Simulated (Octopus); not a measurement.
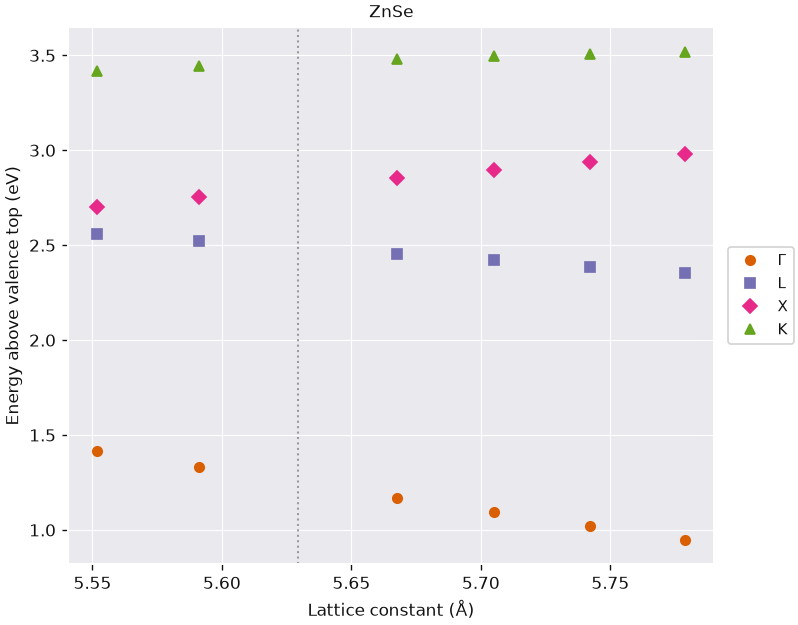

Lowest conduction level at each named k point, counted from the valence-band top at Γ. One run is left out (dotted line).

System: zincblende ZnSe, space group F-43m (No. 216), 2 atoms in the primitive cell. The cell is scaled uniformly. Method: PBEsol, pseudodojo_pbesol (PseudoDojo 0.4, PBEsol), no spin polarisation, no spin-orbit coupling, 8×8×8 k mesh, Fermi-Dirac smearing of 0.05 eV (Octopus 16.4).

| cell | Γ (eV) | L (eV) | X (eV) | K (eV) |
| --- | --- | --- | --- | --- |
| a = 5.552 Å | 1.42 | 2.56 | 2.70 | 3.42 |
| a = 5.591 Å | 1.33 | 2.52 | 2.75 | 3.44 |
| a = 5.668 Å | 1.17 | 2.45 | 2.85 | 3.48 |
| a = 5.705 Å | 1.09 | 2.42 | 2.90 | 3.50 |
| a = 5.742 Å | 1.02 | 2.39 | 2.94 | 3.51 |
| a = 5.779 Å | 0.95 | 2.35 | 2.98 | 3.52 |

Question: Fill in the row for a = 5.630 Å.

Answer: Fits through the other points against the logarithm of the volume give 1.25 eV at Γ, 2.49 eV at L, 2.80 eV at X and 3.46 eV at K (straight lines). The run itself gives 1.25, 2.49, 2.80 and 3.46 eV, within 0.01 eV of the estimates.

Question: Which of these conduction levels is lowest, and does that change?

Answer: The lowest is the one at Γ, over the whole range, so among these points the gap stays direct.

Question: What are the deformation potentials dE/d ln V?

Answer: Straight lines against ln V have slopes of −3.9 eV at Γ, −1.7 eV at L, +2.3 eV at X and +0.8 eV at K.

Spin-orbit coupling is left out, which matters for Se. LDA, GGA and most meta-GGA functionals understate gaps.

Wall time of the runs with 2 atoms in the input: PBEsol equation of state (6 runs), 5 to 5.7 min each on one thread of Intel Xeon Platinum 8488C (Sapphire Rapids); PBEsol single point, 7.5 min on one thread of Arm Neoverse V2. Launch command: `OMP_NUM_THREADS=1 octopus > out.log`. Each time covers all that its run computed. The hosts were shared, so the times are rough.
